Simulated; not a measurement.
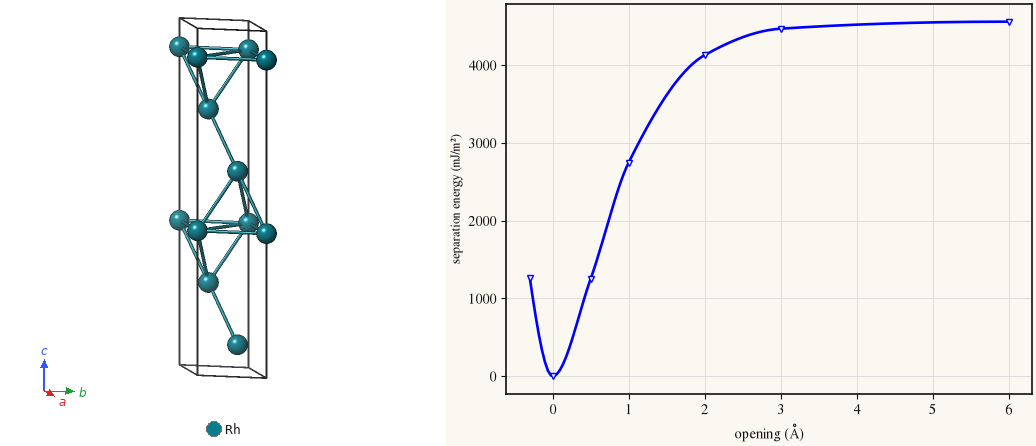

The picture above shows the separation energy against opening for Rh, space group Fm-3m (No. 225). The cell is drawn beside the plot.

Structure:
```xyz
6
Lattice="1.9000 -1.9000 0.0000 1.9000 0.0000 -1.9000 7.5998 7.5998 7.5998" Properties=species:S:1:pos:R:3 pbc="T T T"
Rh    3.1665   -0.6334   -0.6334
Rh    6.9664    6.9664    6.9664
Rh    3.1665    1.2665    1.2665
Rh    6.9664    3.1665    3.1665
Rh    3.1665    3.1665    3.1665
Rh    6.9664    5.0664    5.0664
```

Calculation: rigid opening of a crystal across a plane by lengthening cell vector c along the normal, one cut a cell, unrelaxed, by plane-wave density functional theory with PAW datasets, free energies less that of the undisturbed cell; scalar-relativistic. Level: r2SCAN, no spin polarisation.

wave cutoff 500 eV; k mesh 25×25×5; occupations Gaussian; smearing width 0.15 eV; k shift (0, 0, 0) (mesh steps); start relaxed; height of the cut 0 (fraction of cell vector c).

From this curve and the settings, what does the calculation give for the traction at the same points?

The traction goes from −99 GPa at opening −0.3 Å to 0 GPa at 6.0 Å, not monotonically, with a high of 34 GPa at 0.5 Å.

```csv
opening (Å),traction (GPa)
-0.3,-99
0.0,0
0.5,34
1.0,24
2.0,6
3.0,1
6.0,0
```

Timing: 7 of the runs behind this (r2SCAN single point; inputs of 6 atoms) needed 51 s to 2 min of wall time each (median 68 s), on 2 threads of AMD EPYC 7R43 (Zen 3). Launch command: `dft run input.yaml --threads 2 --pin off --max-ram 5120MiB --backend cpu --events-out ev --progress --plain --runs-dir out`. The hosts were shared, so the times are rough. The program was a development build.
